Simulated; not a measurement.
The calculation's input:

```
crystal:
  lattice:
    - [-4.2235302601, 4.2235302601, 4.2235302601]
    - [4.2235302601, -4.2235302601, 4.2235302601]
    - [4.2235302601, 4.2235302601, -4.2235302601]
  atoms:
    - { symbol: Si, position: [0.5, 0.0, 0.78249537] }
    - { symbol: Si, position: [0.28249537, 0.28249537, 0.28249537] }
    - { symbol: Si, position: [0.5, 0.0, 0.21750463] }
    - { symbol: Si, position: [0.71750463, 0.71750463, 0.71750463] }
    - { symbol: Si, position: [0.78249537, 0.5, 0.0] }
    - { symbol: Si, position: [0.0, 0.21750463, 0.5] }
    - { symbol: Si, position: [0.21750463, 0.5, 0.0] }
    - { symbol: Si, position: [0.0, 0.78249537, 0.5] }
    - { symbol: O, position: [0.68022506, 0.93022506, 0.75] }
    - { symbol: O, position: [0.75, 0.68022506, 0.93022506] }
    - { symbol: O, position: [0.81977494, 0.56977494, 0.25] }
    - { symbol: O, position: [0.75, 0.18022506, 0.43022506] }
    - { symbol: O, position: [0.06977494, 0.25, 0.31977494] }
    - { symbol: O, position: [0.5, 0.0, 0.0] }
    - { symbol: O, position: [0.25, 0.81977494, 0.56977494] }
    - { symbol: O, position: [0.43022506, 0.75, 0.18022506] }
    - { symbol: O, position: [0.31977494, 0.06977494, 0.25] }
    - { symbol: O, position: [0.18022506, 0.43022506, 0.75] }
    - { symbol: O, position: [0.93022506, 0.75, 0.68022506] }
    - { symbol: O, position: [0.5, 0.5, 0.5] }
    - { symbol: O, position: [0.25, 0.31977494, 0.06977494] }
    - { symbol: O, position: [0.0, 0.5, 0.0] }
    - { symbol: O, position: [0.0, 0.0, 0.5] }
    - { symbol: O, position: [0.56977494, 0.25, 0.81977494] }
basis:
  ecutwfc: 500
kpoints:
  mp_grid: { grid: [4, 4, 4] }
  band_path:
    path:
      - [[0.0, 0.0, 0.0], [0.5, -0.5, 0.5], [0.0, 0.0, 0.5], [0.0, 0.0, 0.0], [0.25, 0.25, 0.25], [0.5, -0.5, 0.5]]
      - [[0.25, 0.25, 0.25], [0.0, 0.0, 0.5]]
    npoints: 10
hamiltonian:
  xc: r2scan
scf:
  occupations: { method: gaussian, width: 0.02 }
  n_extra_bands: 60
output:
  forces: true
  stress: true
  eigenvalues: true
  populations: true
  dos: { projected: true, de: 0.02, nscf_kmesh: { grid: [6, 6, 6] } }
  bader: false
  write_density: true
  write_potential: true
  elf: true
  volumetric_format: npy
```

Launched as:

```sh
dft run input.yaml --threads 4 --pin off --max-ram 10240MiB --backend cpu --events-out ev --progress --plain --runs-dir out
```

Below, planes, directions and counts refer to the conventional cell (a = 8.45 Å, b = 8.45 Å, c = 8.45 Å, α = 90.00°, β = 90.00°, γ = 90.00°).

Space group Ia-3; a cell that goes back to a database of computed crystals (as listed there, or changed since), not necessarily the ambient phase.

All numbers below come from DFT r2SCAN, scalar-relativistic, plane waves, PAW.

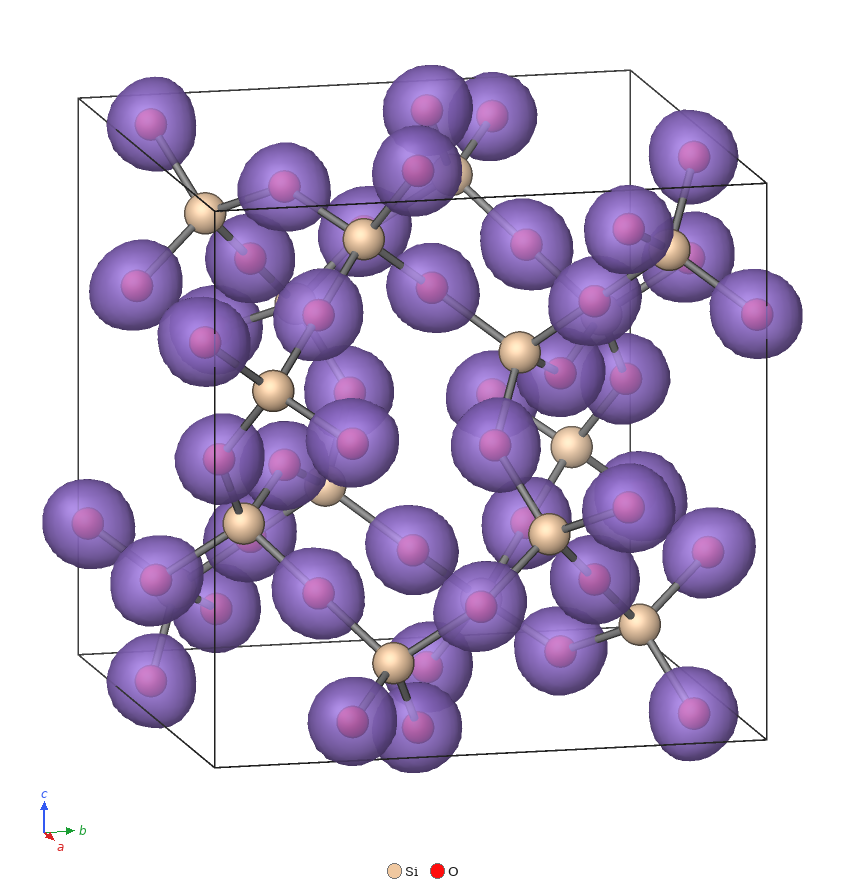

SiO2. Isosurface of the valence pseudo-density at 1.5 e/Å³ (purple), seen slightly off an axis. Sticks mark near contacts.

In a PAW calculation such maps are meaningful between the atoms, not at the nuclei.

Q: What does this surface tell about the bonding?

A: At this value the density breaks into separate islands; it holds about 50 % of the electrons treated as valence. It bridges none of the near contacts. It is pinched off along the sampled Si–O (1.59 Å) contacts. On the grid the lowest density along these lines, outside the cores, is 1.1 e/Å³ (Si–O, 1.59 Å).

Run time: the r2SCAN single point behind this (24 atoms in its input) took 53 s (wall time) on 4 threads of Intel Xeon Platinum 8488C (Sapphire Rapids), with a peak memory of 2.6 GiB. The host was shared, so the time is rough. The program was a development build.
